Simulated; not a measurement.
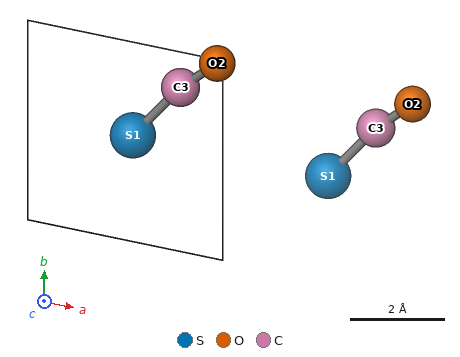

Solid CSO (set up in P1), before the relaxation. Style: ball-and-stick. Shown: the cell of the calculation, repeated 2 × 1 × 1 with one cell outlined, along the c axis.

The run lets the atoms move in a fixed cell, from a rattled start.

Theory: Kohn-Sham DFT of a periodic cell, PBE with D3(BJ), PseudoDojo stringent.

The input:
```yaml
crystal:
  lattice:
    - [3.2939890256, 1.9017854506, 2.0235195782]
    - [-3.2939890256, 1.9017854506, 2.0235195782]
    - [0.0, -3.8035709013, 2.0235195782]
  atoms:
    - { symbol: S, position: [0.538992, 0.532897, 0.553942] }
    - { symbol: O, position: [0.970912, 0.980961, 0.992661] }
    - { symbol: C, position: [0.782883, 0.822324, 0.813248] }
hamiltonian:
  xc: pbe
  pseudopotentials: { kind: nc, accuracy: stringent }
  dispersion: d3bj
kpoints:
  mp_grid: { grid: [5, 5, 5] }
scf:
  occupations: { method: cold, width: 0.05 }
output:
  forces: true
  stress: true
relax:
  f_tol: 0.01
  max_steps: 40
```

Command:
```bash
dft run input.yaml --threads 2 --pin off --max-ram 5120MiB --backend cpu --events-out ev --progress --plain --runs-dir out
```

### Where does the relaxation end?

Over 5 accepted moves (6 points after the start) the energy falls by 0.656 eV per cell of the calculation. Largest force component: 14 eV/Å at the start, 0.003 eV/Å at the end. 1 step only repeated the SCF at the same geometry. C3 moves most: 0.096 Å roughly along [0 −3 −1]. By element the largest moves are C 0.096 Å, S 0.067 Å, O 0.059 Å. The lattice vectors keep their values. Near-neighbour distances that change, for instance: O2–C3 1.069 → 1.168 Å, S1–C3 1.611 → 1.565 Å. Among the angles between lasting bonds that change: S1–C3–O2 169.2° → 180.0°. The space group (tolerance 0.01 Å) goes from P1 (No. 1) to R3m (No. 160).

The end point in the same view:

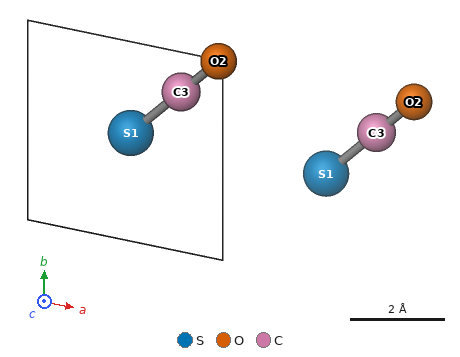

Run time: the PBE+D3(BJ) relaxation behind this (3 atoms in its input) took 62 s on 2 threads of AMD EPYC 7R43 (Zen 3), with a peak memory of 0.62 GiB. The host was shared, and the program was a development build.
